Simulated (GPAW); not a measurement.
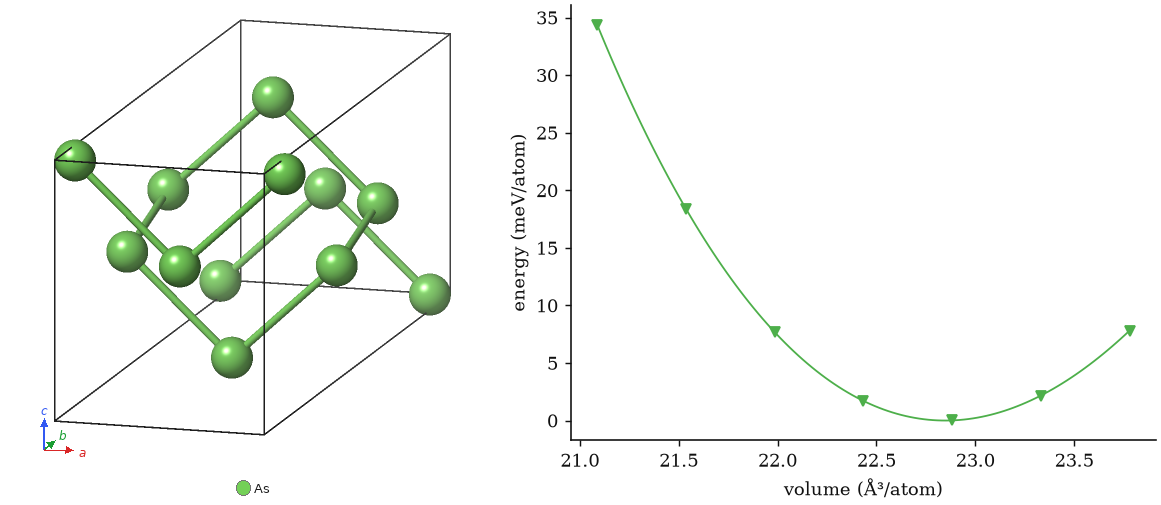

Plotted: energy against volume for As, space group Cmce (No. 64). The conventional cell is drawn beside the plot.

The given structure:
```cif
data_structure
_symmetry_space_group_name_H-M 'P 1'
_symmetry_Int_Tables_number 1
_cell_length_a 5.7949
_cell_length_b 5.7949
_cell_length_c 4.4700
_cell_angle_alpha 90.000
_cell_angle_beta 90.000
_cell_angle_gamma 143.286
_cell_volume 89.74
loop_
_atom_site_label
_atom_site_type_symbol
_atom_site_fract_x
_atom_site_fract_y
_atom_site_fract_z
_atom_site_occupancy
As1 As 0.39000 0.61000 0.56000 1
As2 As 0.89000 0.11000 0.94000 1
As3 As 0.61000 0.39000 0.44000 1
As4 As 0.11000 0.89000 0.06000 1
```

How it was computed, with GPAW 26.7.0: PAW DFT in plane waves, on a grid or in atomic orbitals, no spin polarisation; energies at scaled volumes of the given cell, shape and fractions fixed, counted from the fit's minimum, third-order Birch-Murnaghan fit. Level: r2SCAN.

```json
{"setting": "k mesh", "value": "6×6×5"}
{"setting": "occupations", "value": "Fermi–Dirac"}
{"setting": "smearing width", "value": "0.05 eV"}
{"setting": "potentials", "value": "GPAW PAW data sets (gpaw data 1.2.1)"}
{"setting": "wave cutoff", "value": "600 eV"}
{"setting": "program settings", "value": "basis pw"}
```

This calculation gives: equilibrium volume 22.85 Å³/atom and bulk modulus 70.6 GPa.

Now the level changes from r2SCAN to LDA. How do these quantities change?

The equilibrium volume falls from 22.85 to 21.91 Å³/atom (−4.1 %) and the bulk modulus rises from 70.6 to 75.2 GPa (+6.5 %).

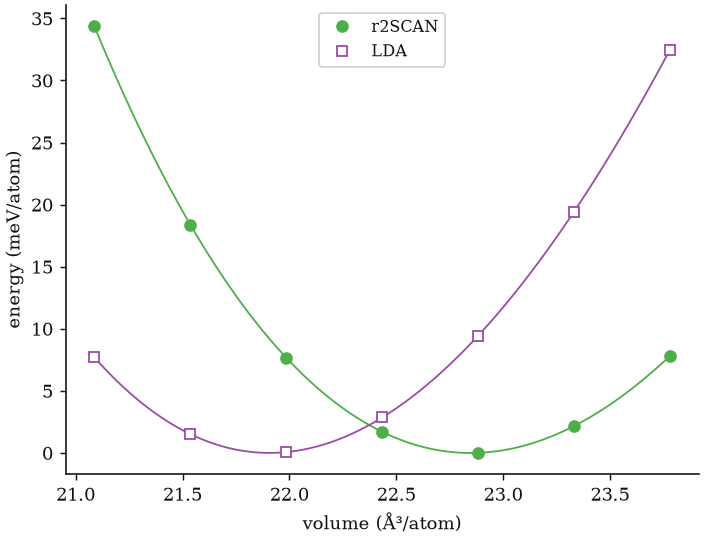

The two results together.

For r2SCAN, limits of the calculation: the atomic fractions, and in a volume scan the shape, are frozen while scaling, which makes layered, chain and framework solids too stiff.

For LDA, limits of the calculation: the atomic fractions, and in a volume scan the shape, are frozen while scaling, which makes layered, chain and framework solids too stiff.

V0 and the bulk modulus come from third-order Birch–Murnaghan fits.

Wall time of the runs with 4 atoms in the input: LDA equation of state, 7.1 min on one thread of Arm Neoverse V2; r2SCAN equation of state, 13 min on 4 MPI ranks of Arm Neoverse V1. The times give a sense of scale, and aren't a controlled comparison. The hosts were shared, so the times are rough.
